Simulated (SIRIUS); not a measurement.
System: Ga₂AsP (space group R3m).

Computed with SIRIUS 7.12.0: all-electron LAPW DFT, no spin polarisation; energies at scaled volumes of the given cell, shape and fractions fixed, counted from the fit's minimum, third-order Birch-Murnaghan fit. All runs: no spin polarisation.

| setting | value |
| --- | --- |
| k mesh | 8×8×8 |
| occupations | Fermi–Dirac |
| smearing width | 0.05 eV |
| potentials | all electron FP LAPW |

What does the calculation give for the energy against volume, with one curve for each functional? The cases: PBEsol; LDA.

The fitted equilibrium volumes, smallest first, are LDA 20.75, PBEsol 21.33 Å³/atom. The fitted bulk moduli, smallest first, are PBEsol 77.1, LDA 82.4 GPa.

PBEsol:
```json
{"volume (Å³/atom)": "20.17", "energy (meV/atom)": "16.76"}
{"volume (Å³/atom)": "20.60", "energy (meV/atom)": "6.38"}
{"volume (Å³/atom)": "21.03", "energy (meV/atom)": "1.05"}
{"volume (Å³/atom)": "21.46", "energy (meV/atom)": "0.15"}
{"volume (Å³/atom)": "21.89", "energy (meV/atom)": "3.38"}
{"volume (Å³/atom)": "22.32", "energy (meV/atom)": "10.14"}
{"volume (Å³/atom)": "22.75", "energy (meV/atom)": "20.08"}
```

LDA:
```json
{"volume (Å³/atom)": "20.17", "energy (meV/atom)": "4.34"}
{"volume (Å³/atom)": "20.60", "energy (meV/atom)": "0.27"}
{"volume (Å³/atom)": "21.03", "energy (meV/atom)": "0.98"}
{"volume (Å³/atom)": "21.46", "energy (meV/atom)": "5.83"}
{"volume (Å³/atom)": "21.89", "energy (meV/atom)": "14.57"}
{"volume (Å³/atom)": "22.32", "energy (meV/atom)": "26.57"}
{"volume (Å³/atom)": "22.75", "energy (meV/atom)": "41.53"}
```

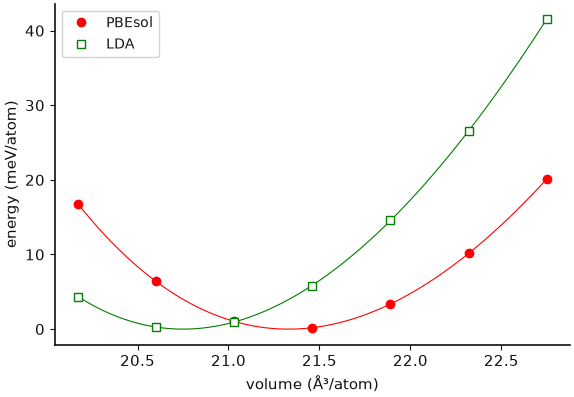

Caveats: the atomic fractions, and in a volume scan the shape, are frozen while scaling, which makes layered, chain and framework solids too stiff.

Wall-clock times with 4 atoms in the input: PBEsol equation of state, 41 min; LDA equation of state, 42 min. They ran on 2 threads of Arm Neoverse V1. Each time covers all that its run computed. The hosts were shared, so the times are rough.
